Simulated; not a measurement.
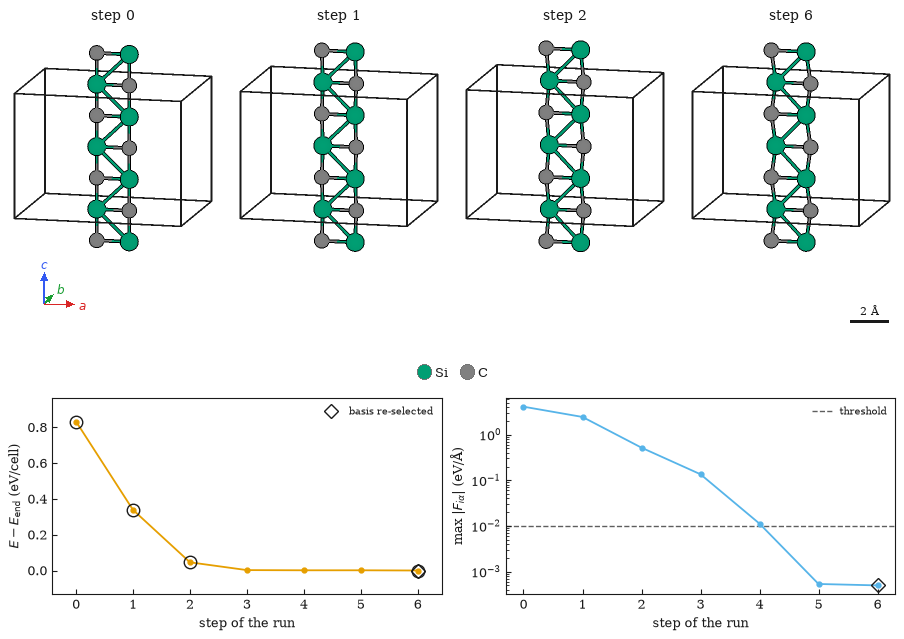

Frames of a relaxation of a wire of composition SiC, marked on the history of the run. A ball-and-stick model of the 2 repeat of the cell, with the vacuum cut short, seen slightly off an axis.

Case: ladder chain of atoms.

Method: DFT PBE, scalar-relativistic, plane waves, PAW.

Input
```yaml
crystal:
  lattice:
    - [10.8, 0.0, 0.0]
    - [0.0, 9.3, 0.0]
    - [0.0, 0.0, 3.4136657345]
  atoms:
    - { symbol: Si, position: [0.4170289578, 0.5, 0.0], spin: 0.5 }
    - { symbol: C, position: [0.4170289578, 0.5, 0.5], spin: 0.5 }
    - { symbol: C, position: [0.5829710422, 0.5, 0.0], spin: 0.5 }
    - { symbol: Si, position: [0.5829710422, 0.5, 0.5], spin: 0.5 }
basis:
  ecutwfc: 420
kpoints:
  mp_grid: { grid: [1, 1, 19] }
hamiltonian:
  xc: pbe
scf:
  occupations: { method: gaussian, width: 0.05 }
output:
  forces: true
  stress: true
  eigenvalues: true
  populations: true
  write_density: true
  write_potential: true
  elf: true
  volumetric_format: npy
magnetization:
  spin_polarized: true
relax:
  adjacent_minimum: "off"
  f_tol: 0.01
  max_steps: 45
  cell: { fix: [a, b, alpha, beta, gamma], stress_tol: 0.03 }
```

Command:
```bash
dft run input.yaml --threads 2 --pin off --max-ram 5120MiB --backend cpu --events-out ev --progress --plain --runs-dir out
```

Q: What happens along the run?

A: The largest moves relative to the structure's centre, 0.19 Å, are those of C2 and C3. By element the largest moves are C 0.19 Å, Si 0.06 Å. Along the periodic axis the drawn cell goes c 6.827 → 6.941 Å (+1.7 %). Near-neighbour distances that change, for instance: C2–Si4 1.792 → 1.920 Å, Si1–Si4 2.475 → 2.409 Å, C3–Si4 1.707 → 1.753 Å. Bond angles that change, for instance: C2–Si1–C2 180.0° → 163.6°, Si1–C2–Si1 180.0° → 163.6°, C2–Si1–Si4 133.6° → 144.3°. After 5 accepted moves (6 points after the start) the energy has fallen by 0.832 eV per cell of the calculation. Largest force component: 4.1 eV/Å at the start, 0.0005 eV/Å at the end. The SCF was repeated once at an unchanged geometry on a basis and grid sized afresh for the cell, which shifted the energy by 1.2 meV per cell of the calculation at most. The program noted that the starting moments weren't kept. Energy changes below include the shifts from bases selected anew. From step 0 to 1: C atoms move most (0.05 Å), energy −0.493 eV per cell of the calculation. From step 1 to 2: C atoms move most (0.09 Å), energy −0.293 eV per cell of the calculation. From step 2 to 6: C atoms move most (0.05 Å), energy −45.7 meV per cell of the calculation.

```tsv
step	E − E(0), meV/atom	largest force component, eV/Å	note
0	0.00	4.0826	
1	-123.36	2.4320	
2	-196.53	0.5168	
3	-207.41	0.1352	
4	-207.67	0.0112	
5	-207.67	0.0005	
6	-207.97	0.0005	same geometry, new basis
```

A run of the PBE cell relaxation behind this (4 atoms in its input) needed 77 s (wall time) on 2 threads of Intel Xeon Platinum 8259CL (Skylake/Cascade Lake), with a peak memory of 0.7 GiB. The host was shared, and the program was a development build.
